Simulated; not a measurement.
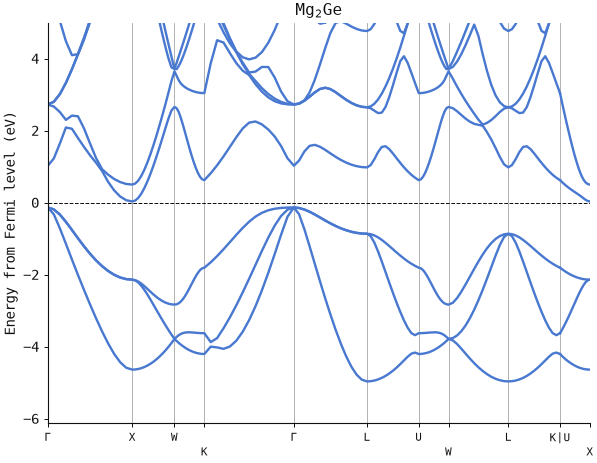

Band structure. Energies are counted from the Fermi level.

**Which Bravais lattice do the labels of the path belong to?**

A face-centred cubic lattice: the path Γ–X–W–K–Γ–L–U–W–L–K|U–X runs through the special points of its Brillouin zone.

System: antifluorite-type Mg₂Ge, space group Fm-3m, 3 atoms in the primitive cell.

```xyz
3
Lattice="0.0000 3.1890 3.1890 3.1890 0.0000 3.1890 3.1890 3.1890 0.0000" Properties=species:S:1:pos:R:3 pbc="T T T"
Ge    0.0000    0.0000    0.0000
Mg    4.7835    4.7835    4.7835
Mg    1.5945    1.5945    1.5945
```

Method: RPBE, built-in PAW, no spin polarisation, no spin-orbit coupling, 7×7×7 k mesh, 420 eV cutoff, Fermi-Dirac smearing of 0.05 eV.

**What does the band structure say about the gap?**

The material is gapped. The gap along this path is 0.17 eV and indirect, from the valence-band top at Γ to the conduction-band bottom at X; the smallest direct gap is 1.16 eV, at Γ.

**How many bands meet at the valence-band top?**

Three bands meet at the valence-band top at Γ: it is triply degenerate (spin aside).

Spin-orbit coupling is left out, which matters for Ge. The PAW data sets were made with another functional. LDA, GGA and most meta-GGA functionals understate gaps.

Timing: a run of the RPBE band structure behind this (3 atoms in its input) took 4.6 s of wall time on one thread of Intel Xeon at 2.3 GHz, with a peak memory of 0.4 GiB. Launch command: `dft run input.yaml --threads 1 --pin off --max-ram 3584MiB --backend cpu --events-out ev --progress --plain --runs-dir out`. The host was shared, and the program was a development build.
